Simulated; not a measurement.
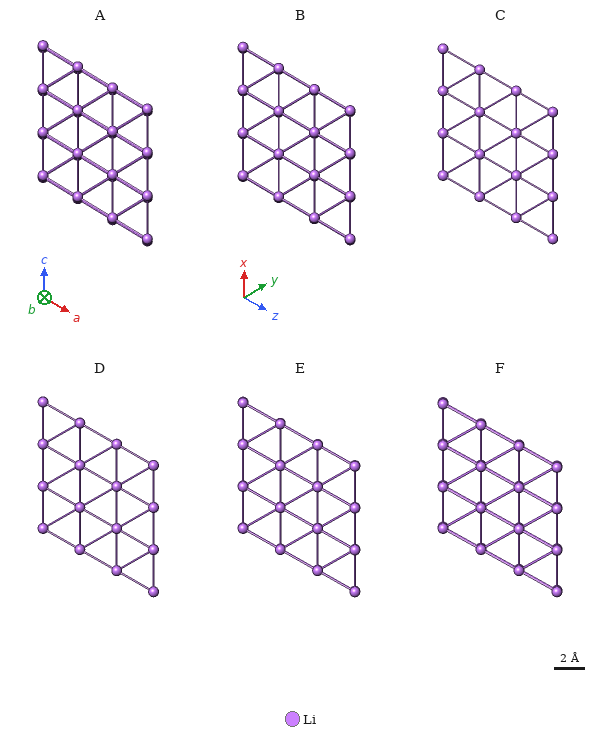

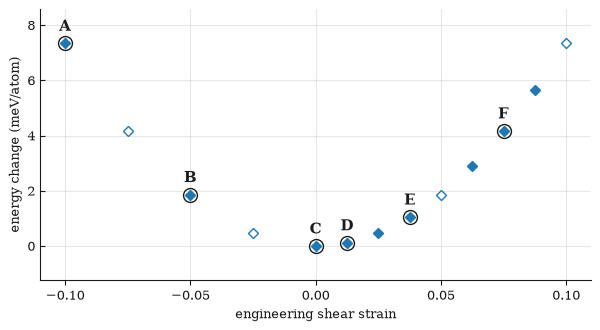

Energy scan for solid Li (Im-3m), in which the cell is strained in shear in the yz plane, with the atoms kept at their fractional coordinates. x, y and z are the Cartesian axes of the input. The lettered frames are marked on the plot. Hollow markers are points alike by symmetry, not computed again. The picture is a ball-and-stick view of the cell of the calculation, repeated 3 × 2 × 3 with one cell outlined, seen along the b axis.

Computed with DFT PBE, scalar-relativistic, plane waves, PAW. Settings: plane-wave cutoff 420 eV; k-point mesh 20 × 20 × 20; occupations gaussian; smearing width 0.15 eV; no spin polarisation. Energies (free energies at the smearing named) are counted from the cell as listed in its source, which wasn't relaxed.

Question: Read off the main features of the energy profile.

Answer: The lowest computed point lies at the strain 0.00 (0.00 meV/atom). The unrelaxed reference is under a pressure of −0.7 GPa. The distortion takes the space group from Im-3m to Fmmm. At the strain −0.10 the cell of the drawing goes a 3.031 → 2.931 Å, b 3.031 → 3.133 Å, c 3.031 → 3.133 Å, α 109.5° → 112.1°.

Cost: 9 of the runs behind this (PBE single point) needed 2.4 to 9.8 s of wall time each (median 8.4 s), on one thread of Arm Neoverse V1 or virtual AMD Turin (Zen 5). Launch command: `dft run input.yaml --threads 1 --pin off --max-ram 2560MiB --backend cpu --events-out ev --progress --plain --runs-dir out`. The hosts were shared, and the program was a development build.
